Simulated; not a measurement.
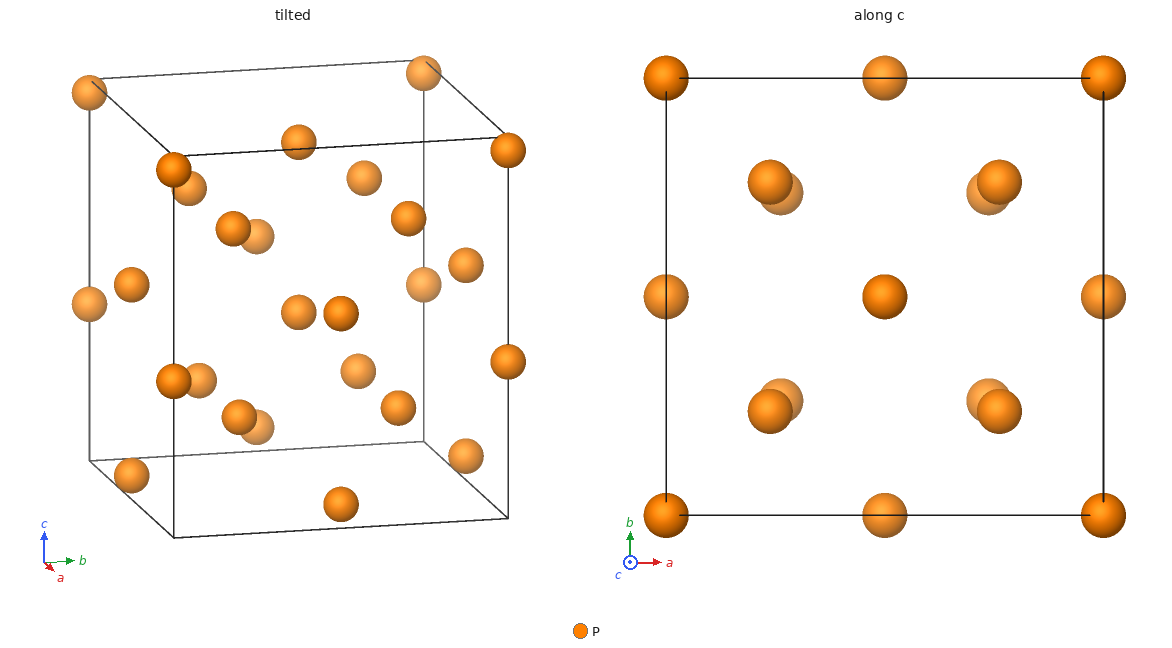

Drawn in the spheres-only manner and seen slightly off an axis and along the c axis. The edges of the conventional unit cell are marked.

Cell dimensions are a = 13.011 Å, b = 13.011 Å, c = 14.800 Å, α = 90.00°, β = 90.00°, γ = 90.00°.

The composition is P.

Q: To which lattice type does it belong?

A: Body-centred tetragonal.

Q: Determine the space group.

A: I4mm (No. 107), with P on 8c, P on 2a, P on 2a and P on 4b.

The structure comes from a structure listed in the Materials Project. The cell was then strained or its atoms displaced on purpose. A calculation with the program used it as input.

Run time: the PBEsol single point behind this (8 atoms in its input) took 1.9 min of wall time on 2 threads of Intel Xeon at 2.7 GHz, with a peak memory of 1.8 GiB. The host was shared, and the program was a development build.
